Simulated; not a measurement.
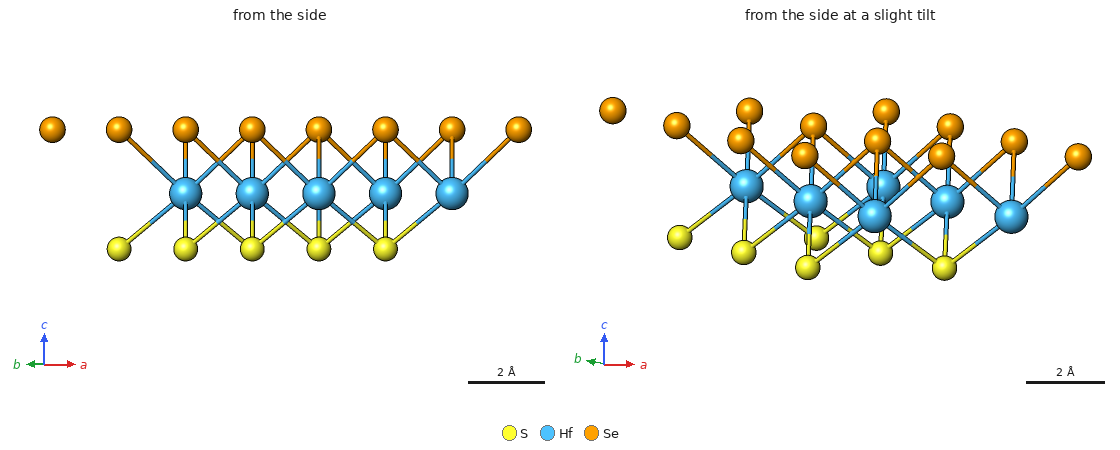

A ball-and-stick picture of a periodic sheet, seen from the side and from the side at a slight tilt. The surface normal points up in side views; the vacuum is left out. 2×3 cells are drawn in the plane, with atoms at the edges repeated.

The cell holds 1 Hf, 1 Se, 1 S.

What do the upper and lower surfaces expose?

The top face ends in Se, the bottom face in S. The faces differ, so the slab can carry a dipole.

What is its extent along the surface normal?

About 3.2 Å from the lowest to the highest atom.

What is the order of the atomic planes, starting from the top?

Three planes: Se / Hf / S.

Describe the bonding.

S is linked to three Hf in a trigonal pyramidal arrangement at about 2.5 Å. About every Hf there are three S and three Se in a distorted octahedral arrangement (about 2.5 Å to S, 2.6 Å to Se). The neighbours of Se are three Hf in a trigonal pyramidal arrangement at about 2.6 Å. Not all metal-metal contacts are counted. The bonds build HfSeS layers parallel to the surface.

Its origin is a structure listed in the Materials Project, from which a slab or single sheet was cut. The cell was then strained or its atoms displaced on purpose. The atoms were relaxed in a fixed cell with DFT PBE+D3(BJ), scalar-relativistic, plane waves, PAW.

Cost: the PBE+D3(BJ) relaxation behind this (3 atoms in its input) took 53 s of wall time on one thread (processor not recorded). The command was `dft run input.yaml --threads 1 --pin off --max-ram 3072MiB --backend cpu --events-out ev --progress --plain --runs-dir out`. The program was a development build.
